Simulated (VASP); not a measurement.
# A series of single points on InSe

System: InSe (4 atoms in the cell).
Method: Kohn-Sham DFT of a periodic cell, PBEsol, VASP PAW PBE potentials, recommended, no spin polarisation (VASP 6.6.1).

The 7 runs differ only in the geometry, by an even scaling of the cell at fixed fractional positions. The structure derives from an entry of the Crystallography Open Database.

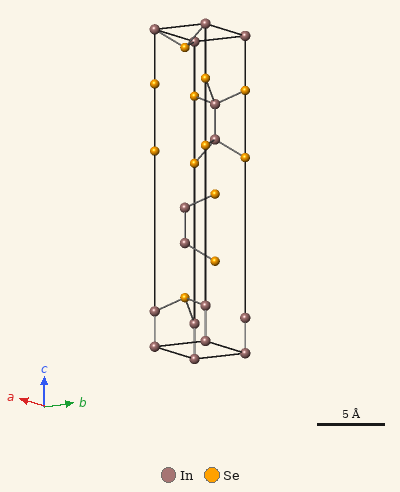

Figure 1. The structure of run 4 (ball-and-stick view of the cell 3 times as large as that of the calculation, set on its symmetry axes, seen at an oblique angle). An atom can appear more than once, as a periodic image.

**INCAR of run 4**
```
PREC = Accurate ; ENCUT = 520
EDIFF = 1E-7 ; ISMEAR = -1
SIGMA = 0.05 ; LREAL = False
LASPH = True ; NELM = 80
ALGO = Normal ; ISIF = 2
LWAVE = False ; LCHARG = False
GGA = PS ; NBANDS = 27
```

**KPOINTS of run 4**
```
Automatic mesh
0
Gamma
  8 8 8
```

**POSCAR of run 4**
```
InSe
1.0
    2.0000000000      1.1547005384      8.4400000000
   -2.0000000000      1.1547005384      8.4400000000
    0.0000000000     -2.3094010768      8.4400000000
In Se
2 2
Direct
    0.8886000000      0.8886000000      0.8886000000
    0.0000000000      0.0000000000      0.0000000000
    0.1719000000      0.1719000000      0.1719000000
    0.3835000000      0.3835000000      0.3835000000
```

Command:
```bash
cat potpaw_PBE.64/In_d/POTCAR potpaw_PBE.64/Se/POTCAR > POTCAR
mpirun -np 1 vasp_std > vasp.out
```

Run 6 differs from it as follows:
```diff
-    2.0000000000      1.1547005384      8.4400000000
-   -2.0000000000      1.1547005384      8.4400000000
-    0.0000000000     -2.3094010768      8.4400000000
+    2.0263188076      1.1698957091      8.5510653682
+   -2.0263188076      1.1698957091      8.5510653682
+    0.0000000000     -2.3397914182      8.5510653682
```

**Results, with one run withheld**

| run | volume per atom (Å³) | free energy per atom, from the lowest run given (meV) | pressure (GPa) | gap on the mesh (eV) |
| --- | --- | --- | --- | --- |
| 1 | 27.483 | 21.95 | 3.91 | 0.50 |
| 2 | 28.068 | 10.08 | 2.54 | 0.44 |
| 3 | 28.652 | 2.93 | 1.32 | 0.38 |
| 4 | 29.237 | 0.00 | 0.23 | 0.33 |
| 5 | 29.822 | 0.83 | −0.74 | 0.28 |
| 6 | 30.406 | ? | ? | ? |
| 7 | 30.991 | 12.19 | −2.38 | 0.19 |

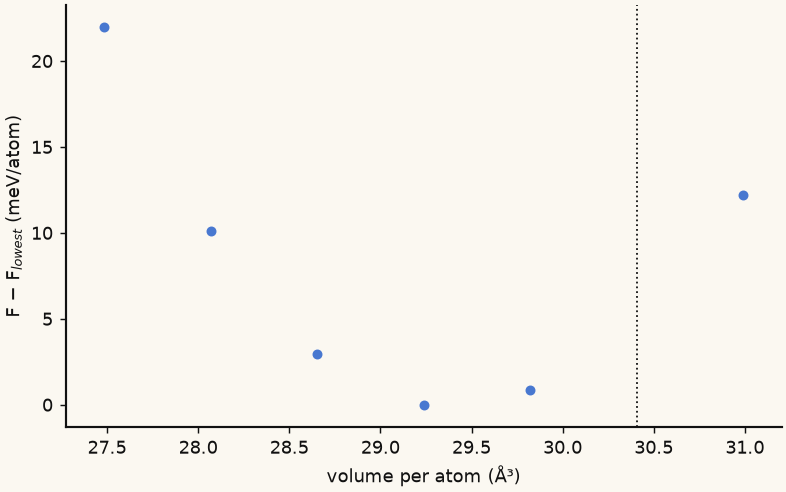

Figure 2. Free energy per atom of the runs given; the dotted line marks run 6.

Fit the runs given and predict run 6.

A cubic polynomial in V^(−2/3) (the Birch–Murnaghan form), fitted to the 6 runs given, misses them by at most 0.01 meV per atom. With x = V^(−2/3) − 0.10593 Å⁻², it reads F = 0.68976 + 1761.1 x + 9.4885e+05 x² + 3.1934e+06 x³ (meV per atom). At run 6 it gives 5.01 meV per atom, and the run itself gives 5.02. The slope of the fit gives a pressure −dF/dV of −1.57 GPa there, and the run prints −1.61 GPa. The fit has its minimum at 29.392 Å³ per atom, where V d²F/dV² gives 50.2 GPa. Cell shape and fractional positions are held, so this is the stiffness under even scaling; the relaxed bulk modulus wasn't computed and can be far lower in a crystal of layers, chains or molecules like this one. The gap on the mesh goes, without turning, from 0.50 eV in run 1 to 0.19 eV in run 7; run 6 has 0.24 eV. These are gaps of this functional on this mesh, which can miss the band edges; they aren't the measured gap.

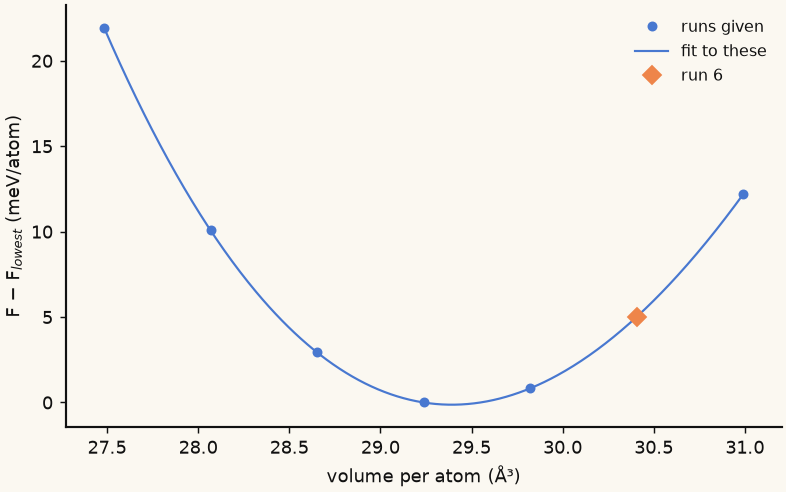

Figure 3. The fit and the withheld run.

**OSZICAR and lines of OUTCAR (run 6)**
```
N       E                     dE             d eps       ncg     rms          rms(c)
DAV:   1     0.332592031686E+03    0.33259E+03   -0.17142E+04  3510   0.152E+03
DAV:   2     0.231068183240E+02   -0.30949E+03   -0.29986E+03  3594   0.377E+02
DAV:   3    -0.142827896917E+02   -0.37390E+02   -0.36718E+02  4433   0.142E+02
DAV:   4    -0.159626653638E+02   -0.16799E+01   -0.16750E+01  4137   0.313E+01
DAV:   5    -0.160366236642E+02   -0.73958E-01   -0.73946E-01  5403   0.632E+00    0.611E+00
DAV:   6    -0.156004106216E+02    0.43621E+00   -0.85865E-01  4980   0.156E+01    0.371E+00
DAV:   7    -0.155746667992E+02    0.25744E-01   -0.30680E-01  4794   0.398E+00    0.115E+00
DAV:   8    -0.155710209637E+02    0.36458E-02   -0.26156E-02  5184   0.172E+00    0.501E-01
DAV:   9    -0.155711267269E+02   -0.10576E-03   -0.48164E-03  4499   0.552E-01    0.141E-01
DAV:  10    -0.155711467661E+02   -0.20039E-04   -0.33470E-04  4819   0.143E-01    0.686E-02
DAV:  11    -0.155712087912E+02   -0.62025E-04   -0.11546E-04  4508   0.961E-02    0.199E-02
DAV:  12    -0.155712056594E+02    0.31318E-05   -0.14682E-05  5355   0.428E-02    0.131E-02
DAV:  13    -0.155712081965E+02   -0.25371E-05   -0.40030E-06  4417   0.111E-02    0.630E-03
DAV:  14    -0.155712087565E+02   -0.56005E-06   -0.12290E-06  3921   0.125E-02    0.222E-03
DAV:  15    -0.155712088191E+02   -0.62524E-07   -0.11345E-07  3509   0.298E-03
   1 F= -.15571209E+02 E0= -.15571121E+02  d E =-.176416E-03
[... from OUTCAR:]
  free energy    TOTEN  =       -15.57120882 eV
  energy without entropy =      -15.57103240  energy(sigma->0) =      -15.57112061
 E-fermi :   3.7175     XC(G=0):  -8.9249     alpha+bet : -9.0889
  free  energy   TOTEN  =       -15.5712088191 eV
  energy  without entropy=      -15.5710324032  energy(sigma->0) =      -15.57112061
```

Wall-clock times with 4 atoms in the input: PBEsol equation of state (6 runs), 6.6 to 11 min each; PBEsol single point, 10 min. They ran on one MPI rank of Intel Xeon 6975P-C (Granite Rapids). Each time covers all that its run computed. The hosts were shared with other jobs, which can slow a run.
